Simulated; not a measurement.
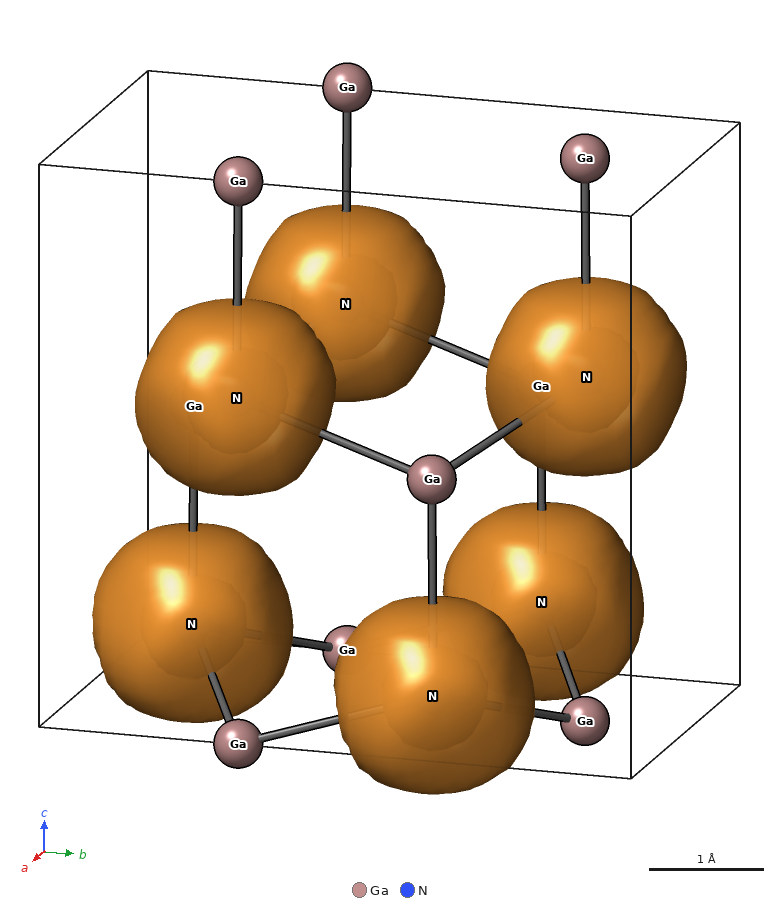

*GaN. Isosurface of the ELF at 0.7 (orange), seen slightly off an axis. Core shells and regions of very low density are left out. Sticks mark near contacts.*

Space group Pmc2₁; not relaxed (largest force 0.9 eV/Å); PAW files of the earlier set (soft_1).

Computed with DFT LDA, scalar-relativistic, plane waves, PAW.

In a PAW calculation such maps are meaningful between the atoms, not at the nuclei.

```
Ga N
1.0
    -3.15158    0.00000    0.00000
     0.00000    5.45869    0.00000
     0.00000    0.00000   -5.13825
Ga N
4 4
Direct
  0.50000 0.83007 0.00377
  0.00000 0.33660 0.00119
  0.00000 0.66340 0.50119
  0.50000 0.16993 0.50377
  0.50000 0.83287 0.61484
  0.00000 0.33381 0.61604
  0.00000 0.66619 0.11604
  0.50000 0.16713 0.11484
```

**What do the ELF domains correspond to?**

At this value the surface marks out four regions wrapped around N (the valence shell of each), counted in one cell of 8 atoms. Regions shared between cells count once. Along the contacts the grid gives the following. Ga–N (1.89 Å): the ELF peaks at about 0.85 in the valence shell of N, 0.6 Å from its nucleus, and is about 0.50 at the midpoint. Ga–N (1.98 Å): the ELF peaks at about 0.85 in the valence shell of N, 0.7 Å from its nucleus, and is about 0.45 at the midpoint.

A run of the LDA single point behind this (8 atoms in its input) took 28 s of wall time on 4 threads of Arm Neoverse N1, with a peak memory of 0.59 GiB. The command was `dft run input.yaml --threads 4 --pin off --max-ram 8192MiB --backend cpu --events-out ev --progress --plain --runs-dir out`. The host was shared, so the time is rough. The program was a development build.
